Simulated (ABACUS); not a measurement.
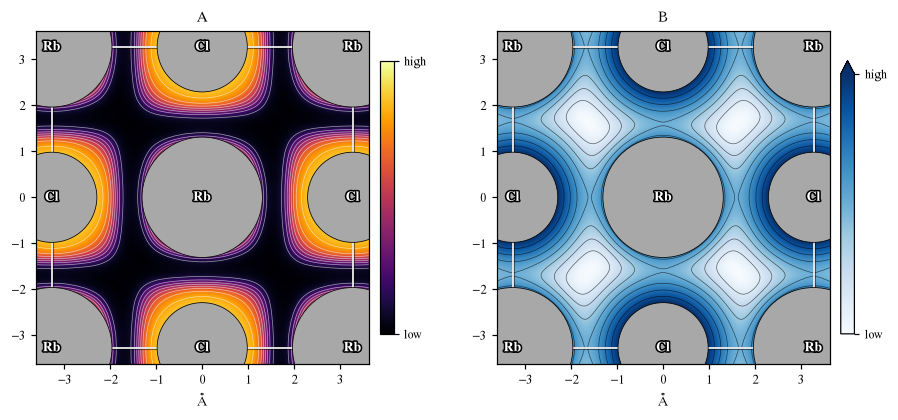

RbCl: 2 fields on the (100) plane of the conventional cell, with unlabelled colour scales. Grey discs cover the atomic cores.

Space group Fm-3m.

All numbers below come from Kohn-Sham DFT of a periodic cell, PW91, SG15 ONCV 1.2 PBE (ABACUS 3.10.1).

Question: The panels show electron localisation function and valence pseudo-density in some order. Assign them.

Answer: Panel A: electron localisation function. Panel B: valence pseudo-density. From the grid: Rb–Cl (3.27 Å): ρ at the midpoint is about 0.09 e/Å³; the ELF peaks at about 0.85 in the valence shell of Cl, 0.9 Å from its nucleus, and drops to about 0.05 between the two atoms (a closed-shell, largely ionic contact).

Timing: the PW91 band structure behind this (2 atoms in its input) took 12 s of wall time on 4 MPI ranks of Intel Xeon Platinum 8175M (Skylake/Cascade Lake). The host was shared with other jobs.
